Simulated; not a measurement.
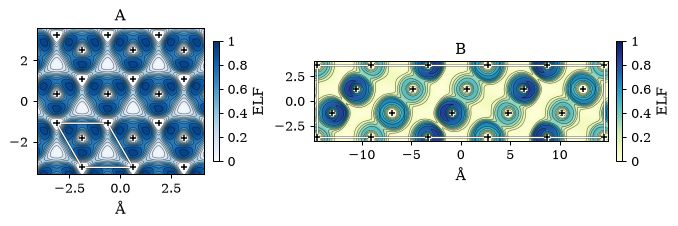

The ELF of 2 systems, each on a plane through atoms (crosses mark nuclei in the plane).

Method: DFT PBE+D3(BJ), scalar-relativistic, plane waves, PAW.

System 1: BN, the (001) plane of the conventional cell. Space group R3m; a cell that goes back to a database of computed crystals (as listed there, or changed since), not necessarily the ambient phase.

System 2: Bi₂TeSe₂, the (110) plane of the conventional cell. Space group R-3m.

Q: Match each panel to its system.

A: Panel A is system 1, BN: the plane holds B and N. B–N (1.45 Å): the ELF peaks at about 0.95 between the atoms, as expected for a shared but strongly polarised pair. Panel B is system 2, Bi₂TeSe₂: the plane holds Bi, Te and Se. Bi–Se (2.88 Å): the ELF is about 0.45 at the midpoint and 0.35 at its lowest between the atoms.

Timing: of two timed runs behind this (PBE+D3(BJ) cell relaxation; inputs of 2 to 5 atoms), the shorter took 17 s of wall time and the longer 8.5 min, on 1 to 2 threads of Arm Neoverse V1 or Arm Neoverse V2. The hosts were shared, so the times are rough. The program was a development build.
